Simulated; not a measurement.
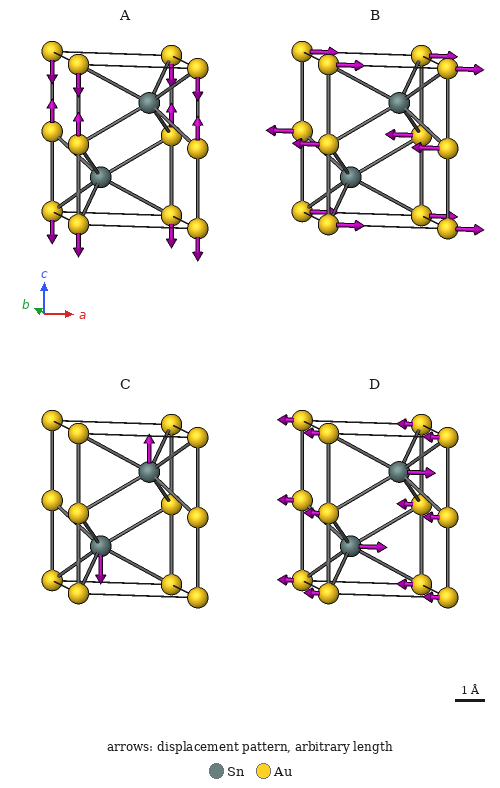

Four optical modes of solid SnAu at the zone centre, in no order (one member of each degenerate set). Displacements are drawn as purple arrows; their common scale and sign are arbitrary. The picture is a ball-and-stick view of the cell of the calculation, seen slightly off an axis.

Computed with DFT PBE, scalar-relativistic, plane waves, PAW. Set-up: plane-wave cutoff 420 eV; k-point mesh 12 × 12 × 8; occupations fermi dirac; smearing width 0.15 eV; no spin polarisation.

The frequencies depend somewhat on the k-mesh and the smearing.

**Rank the modes by frequency, softest first.**

B (48 cm⁻¹), C (94 cm⁻¹), D (121 cm⁻¹), A (144 cm⁻¹). B, E₂u: The Sn atoms stay at rest; all motion is along a; atoms of one kind move against one another, with no net shift of their sublattice. C, B₁g: The Au atoms stay at rest; all motion is along c; atoms of one kind move against one another, with no net shift of their sublattice. D, E₁u: The Sn sublattice moves against the Au sublattice, along a; the kinetic energy is shared as Sn 62 %, Au 38 %. A, B₂u: The Sn atoms stay at rest; all motion is along c; atoms of one kind move against one another, with no net shift of their sublattice. The crystal is metallic in this run.

Time and hardware: the PBE phonon run behind this took 5.2 min (wall time) on 2 threads of Arm Neoverse V2, with a peak memory of 3.5 GiB. Command: `dft run input.yaml --threads 2 --pin off --max-ram 7168MiB --backend cpu --events-out ev --progress --plain --runs-dir out`. The host was shared with other jobs. The program was a development build.
